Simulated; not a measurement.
**MgB₂: geometry relaxation**

- system: MgB₂ (P6/mmm, 3 atoms in the cell)
- method: DFT r2SCAN, scalar-relativistic, plane waves, PAW, no spin polarisation

The structure derives from an entry of the Crystallography Open Database. It belongs to a series of runs on one base structure; here: volume × 1.03, shape and atoms relaxed.

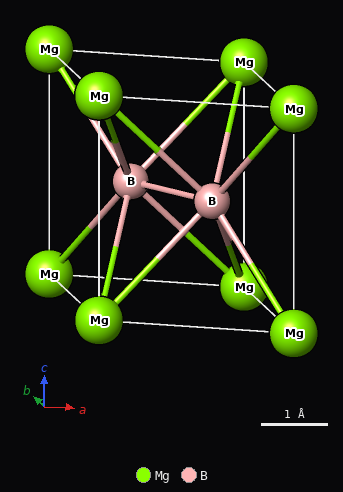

Figure 1. The structure as given in the input (ball-and-stick view of the cell of the calculation, seen slightly off an axis). Near neighbours in the crystal (not all of them lie inside the picture): Mg has 12 B at 2.52 Å; B has 3 B at 1.79 Å and 6 Mg at 2.52 Å.

Results in brief:

```json
{"quantity": "outcome", "value": "converged"}
{"quantity": "space group (tolerance 0.01 Å)", "value": "P6/mmm (191)"}
{"quantity": "electrons treated", "value": "16"}
{"quantity": "free energy", "value": "−2240.0505 eV"}
{"quantity": "Fermi energy", "value": "9.066 eV"}
{"quantity": "gap on the k-point mesh", "value": "none (metallic)"}
{"quantity": "pressure", "value": "−4.13 GPa"}
{"quantity": "final volume", "value": "29.48 Å³"}
{"quantity": "largest force (length of the vector) at the end", "value": "under 0.001 eV/Å"}
{"quantity": "final cell", "value": "a = 3.093 Å, b = 3.093 Å, c = 3.559 Å, α = 90.00°, β = 90.00°, γ = 120.00°"}
{"quantity": "hardware", "value": "1 thread of Arm Neoverse V1, 24 GiB of memory available, shared host"}
{"quantity": "wall time", "value": "35 s"}
{"quantity": "peak memory", "value": "0.47 GiB"}
```

The input:
```yaml
crystal:
  lattice:
    - [3.0997915421, 0.0, 0.0]
    - [-1.549895771, 2.6844982219, 0.0]
    - [0.0, 0.0, 3.5430346316]
  atoms:
    - { symbol: Mg, position: [0.0, 0.0, 0.0] }
    - { symbol: B, position: [0.3333333333, 0.6666666667, 0.5] }
    - { symbol: B, position: [0.6666666667, 0.3333333333, 0.5] }
basis:
  ecutwfc: 500
kpoints:
  mp_grid: { grid: [18, 18, 12] }
hamiltonian:
  xc: r2scan
scf:
  occupations: { method: gaussian, width: 0.1 }
output:
  forces: true
  stress: true
  eigenvalues: true
  write_density: true
  write_potential: true
  elf: true
  volumetric_format: npy
relax:
  adjacent_minimum: "off"
  f_tol: 0.01
  max_steps: 30
  cell: { stress_tol: 0.1, fix: [volume] }
```

Command:
```bash
dft run input.yaml --threads 1 --pin off --max-ram 2560MiB --backend cpu --events-out ev --progress --plain --runs-dir out
```

Output:
```
Engine: dft, aarch64-unknown-linux-gnu
Pseudopotentials: kind: paw
Pseudopotential: Mg, paw, valence charge 10, recommended cutoff 500 eV (meta_gga), Mg.paw
Pseudopotential: B, paw, valence charge 3, recommended cutoff 500 eV (meta_gga), B.paw
Functional definition: r2SCAN
  parameter k0 = 0.174
  parameter k1 = 0.065
  parameter a1 = 4.9479
  exchange = r2scan_x(k0 = k0, k1 = k1, a1 = a1)
  correlation = r2scan_c
Crystal: 3 atoms, lattice volume = 29.483 Å³
Basis set: ecut = 500 eV, 757 PW (Γ), exchange–correlation on 96×96×108 points (64 copies of the dense FFT grid, shifted against one another)
Bands: 12, of which v1, the nominal top of the filled ones, is band 8 counted from 1 (7 counted from 0)
Symmetry: 24 space group operations
Space group: P6/mmm (ITA 191), of the structure as read, at distance tolerance 3.1e-5 Å
k-points: 259 of 3888
Non-local potential: Mg, projectors of the file, l = 0: 3, l = 1: 2, l = 2: 1
Non-local potential: B, projectors of the file, l = 0: 2, l = 1: 2, l = 2: 1
PAW form: soft (Blöchl's): semilocal exchange-correlation on the pseudo side does not see the compensation charge
PAW frozen core: Mg, regenerated for the run's functional (the file was generated under x = pbe(κ = 0.804, μ = 0.2195149727645171), c = pbe(β = 0.06672455060314922))
PAW frozen core: B, regenerated for the run's functional (the file was generated under x = pbe(κ = 0.804, μ = 0.2195149727645171), c = pbe(β = 0.06672455060314922))
PAW one-centre angular grid: Mg, 302 points (default); XC on 224 Gauss nodes
PAW one-centre angular grid: B, 302 points (default); XC on 160 Gauss nodes
Initial density: superposition of atomic densities (neutral atoms: chi_scale 0, normalization atom), corrected by the library's trained network
Initial wavefunctions: pseudopotential atomic-orbital guess
Functional: x = r2scan, c = r2scan; τ floored in thin density (d = 2e-4 eV/Å³)
SCF iter   1: F=—  HF=-2239.987425 eV  |F-HF|=—  |Δ(HF+E_count)|=         —  Δρ=7.28e-3  dr2=5.33e-3  dr2_τ=2.12e-1  ethr=1.77e-3  ⟨swp⟩=5.1  Hψ=17603  notcnv=0
preconditioner: auto → none  [metal: Δε(μ)=0.012 eV  Ē_g=11.837 eV  σ=0.100 eV  W_gap=0.07  n_scr=8 (ndim 8)  ℏωp=19.3 eV  f_vac=0.000  D(μ)=0.60/eV (n_scr^D=2)  sad-step TF]
SCF iter   2: F=—  HF=-2240.049162 eV  |F-HF|=—  |Δ(HF+E_count)|=   6.17e-2  Δρ=3.94e-3  dr2=2.66e-3  dr2_τ=5.24e-5  ethr=3.33e-5  ⟨swp⟩=2.0  Hψ=8268  notcnv=0  defer=20
SCF iter   3: F=—  HF=-2240.049809 eV  |F-HF|=—  |Δ(HF+E_count)|=   6.47e-4  Δρ=1.11e-3  dr2=2.59e-4  dr2_τ=9.22e-6  ethr=1.67e-5  ⟨swp⟩=2.3  Hψ=4308  notcnv=0  defer=20
SCF iter   4: F=—  HF=-2240.049814 eV  |F-HF|=—  |Δ(HF+E_count)|=   4.83e-6  Δρ=2.34e-4  dr2=1.11e-5  dr2_τ=1.01e-6  ethr=1.62e-6  ⟨swp⟩=2.2  Hψ=4039  notcnv=0  defer=20
SCF iter   5: F=—  HF=-2240.049820 eV  |F-HF|=—  |Δ(HF+E_count)|=   6.32e-6  Δρ=3.55e-5  dr2=1.93e-7  dr2_τ=1.57e-8  ethr=6.91e-8  ⟨swp⟩=2.3  Hψ=4048  notcnv=0  defer=20
SCF iter   6: F=-2240.049821 eV  HF=-2240.049821 eV  |F-HF|=2.64e-10  |Δ(HF+E_count)|=   3.18e-7  Δρ=4.99e-6  dr2=1.40e-8  dr2_τ=1.27e-10  ethr=6.25e-10  ⟨swp⟩=9.3  Hψ=21158  notcnv=0
SCF 1 converged in 6 iterations: F = -2240.049821 eV  dr2 = 1.40e-8
  greatest PAW one-centre occupation: 1.000 electrons in one spin orbital (limit 2), on the Mg atom at site 0 (counted from 0), in its partial waves of l = 0
relax step   1: F+E_penalty+E_count = -2240.04982075 eV  Δ(F+E_penalty+E_count) = +0.000e0 eV  max|allowed force component| = 7.401e-17 eV/Å  Δτ_max = 0.0000 Å  P = -4.394 GPa  Ω = 29.483 Å³  fix = [volume]  reactions: volume -4.394 GPa  (6 SCF iters, dr2 threshold 1.00e-7 eV, accepted)
Initial density: handed on by an earlier stage of this run
Initial wavefunctions: those handed on with the density
iter 1 solved again at ethr=2.64e-7 eV; its pass at ethr=3.10e-3 eV (dr2=4.22e-5 eV) is discarded
SCF iter   1: F=—  HF=-2240.050471 eV  |F-HF|=—  |Δ(HF+E_count)|=         —  Δρ=3.78e-4  dr2=5.03e-5  dr2_τ=3.21e-5  ethr=2.64e-7  ⟨swp⟩=2.0  Hψ=20548  notcnv=0
preconditioner: auto → none  [metal: Δε(μ)=0.005 eV  Ē_g=11.843 eV  σ=0.100 eV  W_gap=0.03  n_scr=8 (ndim 8)  ℏωp=19.3 eV  f_vac=0.000  D(μ)=0.67/eV (n_scr^D=2)]
SCF iter   2: F=—  HF=-2240.050500 eV  |F-HF|=—  |Δ(HF+E_count)|=   2.84e-5  Δρ=1.24e-4  dr2=1.50e-6  dr2_τ=2.29e-7  ethr=2.64e-7  ⟨swp⟩=2.1  Hψ=4058  notcnv=0
SCF iter   3: F=—  HF=-2240.050503 eV  |F-HF|=—  |Δ(HF+E_count)|=   2.75e-6  Δρ=6.57e-5  dr2=4.06e-7  dr2_τ=2.97e-8  ethr=1.87e-9  ⟨swp⟩=10.1  Hψ=22427  notcnv=0
SCF iter   4: F=-2240.050504 eV  HF=-2240.050504 eV  |F-HF|=1.01e-8  |Δ(HF+E_count)|=   1.13e-6  Δρ=4.68e-6  dr2=3.85e-9  dr2_τ=9.19e-11  ethr=1.87e-9  ⟨swp⟩=9.3  Hψ=21432  notcnv=0
SCF 2 converged in 4 iterations: F = -2240.050504 eV  dr2 = 3.85e-9
  Residual-converged pass: ⟨swp⟩=1.0  Hψ=4144  notcnv=0  max |occ|·‖R‖ = 7.1e-9 eV (tolerance 1.0e-8 eV)  dr2=3.85e-9  dr2_τ=9.19e-11  dr2_onsite=2.80e-10  max |Δocc| = 8.4e-11
relax step   2: F+E_penalty+E_count = -2240.05050367 eV  Δ(F+E_penalty+E_count) = -6.829e-4 eV  max|allowed force component| = 1.480e-16 eV/Å  Δτ_max = 0.0000 Å  P = -4.126 GPa  Ω = 29.483 Å³  energy of the carried Pulay correction = -5.956e-6 eV  fix = [volume]  reactions: volume -4.126 GPa  (4 SCF iters, dr2 threshold 3.00e-7 eV, accepted)
Initial wavefunctions: pseudopotential atomic-orbital guess (no wavefunctions were taken with the density)
iter 1 solved again at ethr=2.07e-8 eV; its pass at ethr=3.10e-3 eV (dr2=3.31e-6 eV) is discarded
SCF iter   1: F=—  HF=-2240.050510 eV  |F-HF|=—  |Δ(HF+E_count)|=         —  Δρ=6.67e-6  dr2=4.51e-9  dr2_τ=2.49e-9  ethr=2.07e-8  ⟨swp⟩=4.3  Hψ=26569  notcnv=0
preconditioner: auto → none  [metal: Δε(μ)=0.005 eV  Ē_g=11.841 eV  σ=0.100 eV  W_gap=0.03  n_scr=8 (ndim 8)  ℏωp=19.3 eV  f_vac=0.000  D(μ)=0.67/eV (n_scr^D=2)]
SCF iter   2: F=—  HF=-2240.050510 eV  |F-HF|=—  |Δ(HF+E_count)|=   1.20e-7  Δρ=3.65e-6  dr2=1.54e-9  dr2_τ=7.72e-11  ethr=2.82e-11  ⟨swp⟩=2.0  Hψ=4835  notcnv=0
SCF iter   3: F=-2240.050510 eV  HF=-2240.050510 eV  |F-HF|=6.37e-12  |Δ(HF+E_count)|=   6.62e-9  Δρ=5.06e-7  dr2=8.42e-11  dr2_τ=5.55e-12  ethr=1.00e-12  ⟨swp⟩=5.8  Hψ=17855  notcnv=0
SCF 3 converged in 3 iterations: F = -2240.050510 eV  dr2 = 8.42e-11
relax step   3: F+E_penalty+E_count = -2240.05051010 eV  Δ(F+E_penalty+E_count) = -6.424e-6 eV  max|allowed force component| = 1.295e-16 eV/Å  Δτ_max = 0.0000 Å  P = -4.126 GPa  Ω = 29.483 Å³  fix = [volume]  reactions: volume -4.126 GPa  stress off target by 9.23e-2 GPa on what of the cell is left free  SCF on the basis re-selected at this cell (its energy is not comparable with the rows above)  (3 SCF iters)
```

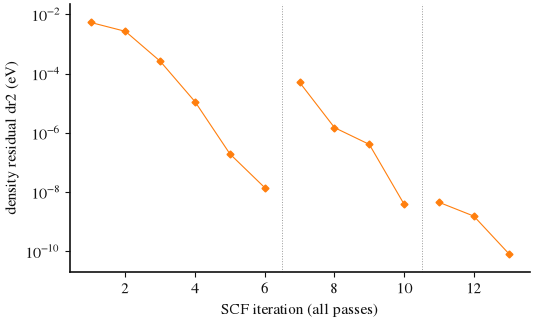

Figure 2. Convergence of the self-consistent field: density residual dr2 against the SCF iteration. The dotted lines part the SCF passes of the relaxation: geometry steps, rejected trials and re-solves on a re-selected basis. The passes take 6, 4 and 3 iterations.

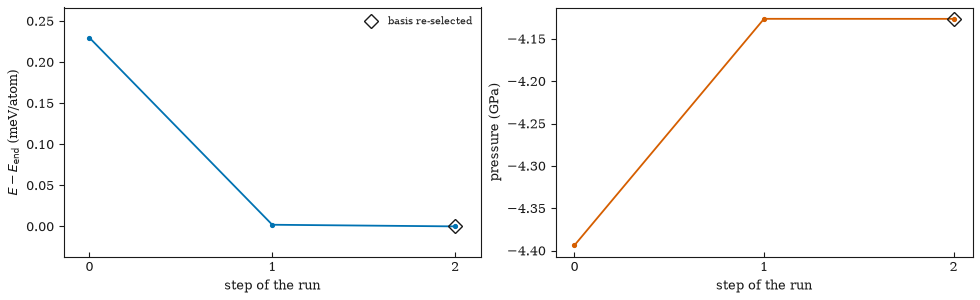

Figure 3. Progress of the relaxation, step by step (the first geometry is step 0 here and step 1 in the log). The atoms keep their places relative to the cell (all moves are under 0.005 Å). The space group stays P6/mmm (No. 191). The energy falls by 0.2 meV per atom in 1 geometry step. All forces vanish by symmetry, so only the cell relaxes. Pressure: −4.39 GPa at the start and −4.13 GPa at the end. A last SCF at the same geometry on a re-selected plane-wave basis shifts the energy by next to nothing (0.0 meV per atom). (Atoms are counted from 1 in the order of the input.)

```
basis re-selected at this cell: Δ(F+E_penalty+E_count) = -6.424e-6 eV, ΔP = -0.000 GPa vs the last step (what re-selecting the basis moved, of the pressure what is left beyond the Pulay correction that the steps carried, after the strain that the cell walked since its last selection, with what the two solves' SCF thresholds leave and, on support functions, any second-order correction that the steps lacked; it is no measure of the basis error at this ecutwfc). This SCF's stress stands 9.23e-2 GPa from its target on what of the cell is left free (relax.cell.stress_tol is 1.00e-1 GPa) and its largest allowed force component is 1.30e-16 eV/Å (relax.f_tol is 1.00e-2 eV/Å): within both
SCF converged after 3 iterations
Free energy (F): -2240.050510 eV
Harris-Foulkes:  -2240.050510 eV  (|F-HF|=6.37e-12)
Internal energy: -2240.047172 eV  (E = F + TS)
E sigma→0 (E₀):  -2240.048841 eV
Entropy (-TS):   -0.003338 eV (-1.113 meV/atom)
Fermi energy:    9.065616 eV
--- Per-component energies (eV) ---
  E_band       = -313.321905
  E_kinetic    = 172.256917
  E_local      = -1528.816307  (includes V_loc(G=0)·N_el)
  E_nonlocal   = 117.836423
  E_hartree    = 544.702808
  E_xc         = -90.344403
  E_vxc        = -122.332003  (∫ρ·V_xc dr)
  E_paw        = -455.893359  (= ΣΔE_a)
  E_vpaw       = -48.121738  (= ΣTr[D̂ρ^β])
  E_aug_tail   = -0.000005  (compensation charges beyond the density's cutoff)
  E_vtau       = 6.449211  (kinetic-family band-sum trace: ∫τ·v_τ [+ j·A + Jᵃ·Aᵃ] dr)
  E_ewald      = -999.726153
  E_core_change = -0.063092  (= ΣΔE_core)
  E_smearing   = -0.003338  (= −TS)
  E_closure    = 0.000000  (closes the sum)
  Σ components = -2240.050510   (vs F -2240.050510, Δ=0.00e0)
--- Forces (eV/Å), atoms counted from 1 ---
  atom   1  Mg     0.00000000     0.00000000    -0.00000000
  atom   2  B     -0.00000000    -0.00000000     0.00000000
  atom   3  B      0.00000000     0.00000000    -0.00000000
  max |Σ_I F_I| component: 5.55e-17 eV/Å
--- Stress (GPa, compression-positive) ---
       -4.080333      -0.000000       0.000000
       -0.000000      -4.080333       0.000000
        0.000000       0.000000      -4.218723
  P = ⅓ Tr σ = -4.1265 GPa (-41.265 kbar)
--- Band table (eV; the first three rows and the last of 259) ---
  k-point 0: bands = ["-69.2061", "-34.3071", "-34.3071", "-34.2875", "-4.0600", "5.9044", "9.4851", "9.4851", "10.8873", "15.7156", "15.7156", "17.4843"]
  k-point 1: bands = ["-69.2061", "-34.3071", "-34.3071", "-34.2880", "-4.0000", "5.4196", "9.5084", "9.5084", "11.5233", "15.7343", "15.7343", "17.4931"]
  k-point 2: bands = ["-69.2061", "-34.3070", "-34.3070", "-34.2892", "-3.8252", "4.3956", "9.5734", "9.5734", "13.0006", "15.7867", "15.7867", "17.5181"]
  k-point 258: bands = ["-69.2024", "-34.3329", "-34.3329", "-34.2866", "2.1960", "2.1960", "3.6959", "7.0298", "7.0298", "13.1703", "21.5397", "21.5782"]
--- Relaxed structure (2 steps of the walk, 2 accepted, 1 SCFs on fresh bases) ---
  F+E_penalty+E_count = -2240.05051010 eV   max|allowed force component| = 1.295e-16 eV/Å   (the final SCF, on the basis selected at the relaxed cell)
  cell:  # Å, volume = 29.4830 Å³
    - [3.092959158666281, -2.880392660359937e-11, 0.0]
    - [-1.5464795793081956, 2.6785812042871453, 0.0]
    - [0.0, 0.0, 3.5587051316450804]
  atoms:
    - { symbol: Mg, position: [-5.907013348265888e-36, 1.9928511619930204e-36, 0.0] }
    - { symbol: B, position: [0.3333333333333333, 0.6666666666666666, 0.5] }
    - { symbol: B, position: [0.6666666666666665, 0.3333333333333333, 0.5] }
```

Trajectory as extended XYZ (Å, eV, eV/Å), 3 frames, from step=1 to step=3:
```
3
Lattice="3.0998 0.0000 0.0000 -1.5499 2.6845 0.0000 0.0000 0.0000 3.5430" Properties=species:S:1:pos:R:3:forces:R:3 step=1 energy=-2240.04982 pressure_GPa=-4.39
Mg    0.0000    0.0000    0.0000    0.0000   0.0000   0.0000
B     0.0000    1.7897    1.7715    0.0000   0.0000   0.0000
B     1.5499    0.8948    1.7715    0.0000   0.0000   0.0000
3
Lattice="3.0930 0.0000 0.0000 -1.5465 2.6786 0.0000 0.0000 0.0000 3.5587" Properties=species:S:1:pos:R:3:forces:R:3 step=2 energy=-2240.05050 pressure_GPa=-4.13
Mg    0.0000    0.0000    0.0000    0.0000   0.0000   0.0000
B     0.0000    1.7857    1.7794    0.0000   0.0000   0.0000
B     1.5465    0.8929    1.7794    0.0000   0.0000   0.0000
3
Lattice="3.0930 0.0000 0.0000 -1.5465 2.6786 0.0000 0.0000 0.0000 3.5587" Properties=species:S:1:pos:R:3:forces:R:3 step=3 energy=-2240.05051 pressure_GPa=-4.13
Mg    0.0000    0.0000    0.0000    0.0000   0.0000   0.0000
B     0.0000    1.7857    1.7794    0.0000   0.0000   0.0000
B     1.5465    0.8929    1.7794    0.0000   0.0000   0.0000
```

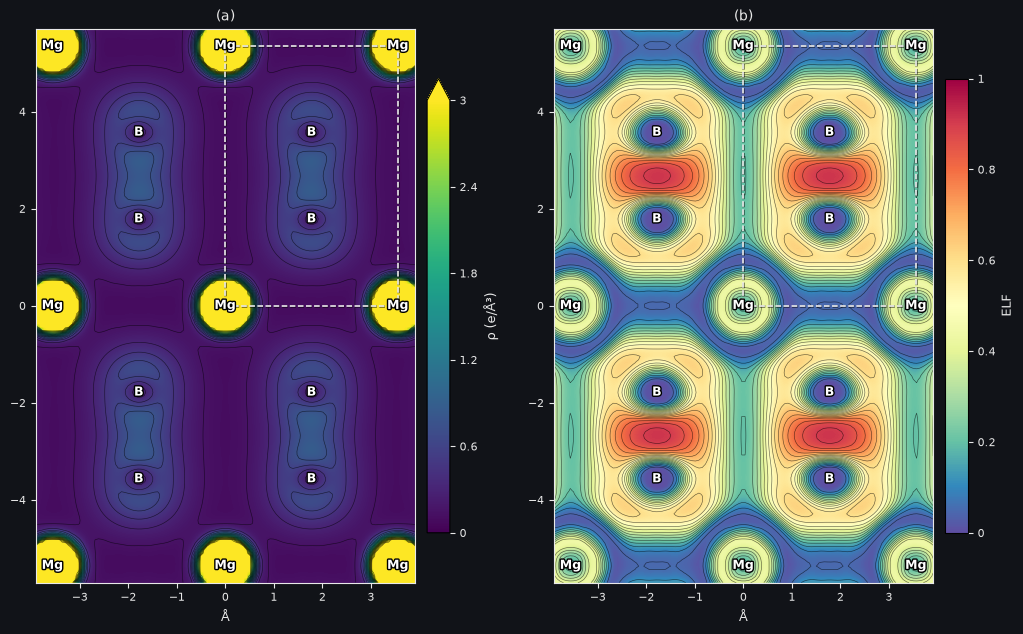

Figure 4. (a) valence electron density; (b) electron localisation function on the (110) plane of the conventional cell. Atoms in the plane: Mg and B. B–B (1.79 Å): the density is about 0.83 e/Å³ at the midpoint, a local maximum along the line; the ELF peaks at about 0.90 between the atoms (a covalent bond). Mg–B (2.52 Å): ρ is about 0.21 e/Å³ halfway; the ELF is about 0.40 at the midpoint; a polar contact without a shared pair, in a metal. Away from the nuclei the density in this plane falls to 0.09 e/Å³ at its lowest. The plotted fields are those of the smooth pseudo-waves, so they aren't physical inside the PAW spheres.

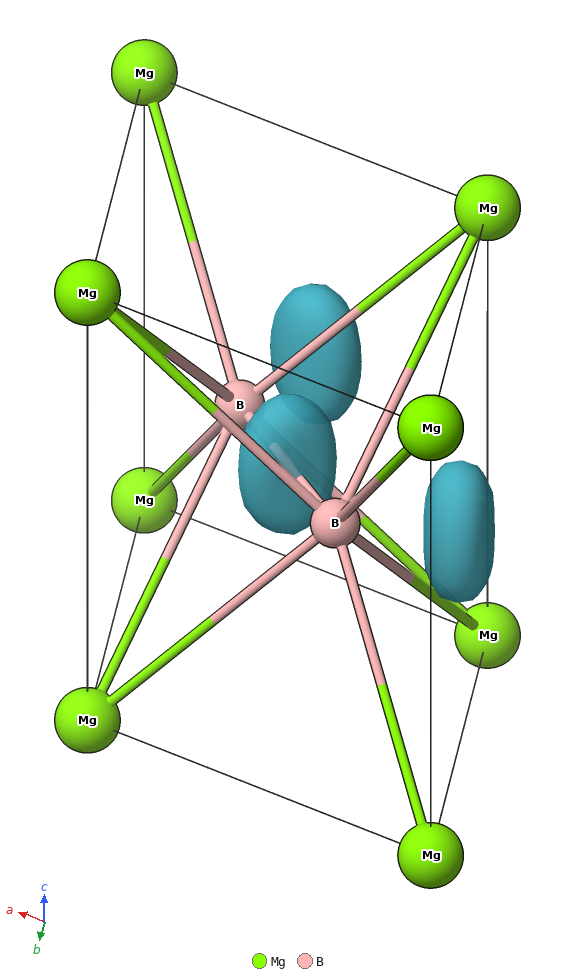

Figure 5. Isosurface of the electron localisation function at 0.85 (cyan), seen at an oblique angle. Core shells and regions of very low density are left out. Sticks mark near contacts. The outline is the cell set on symmetry axes. The ELF exceeds this value in three regions between bonded B–B atoms (shared pairs), counted in one cell of 3 atoms.  Values along some short contacts: Mg–B (2.52 Å): the ELF is about 0.40 at the midpoint; no shared pair; the contact is polar.
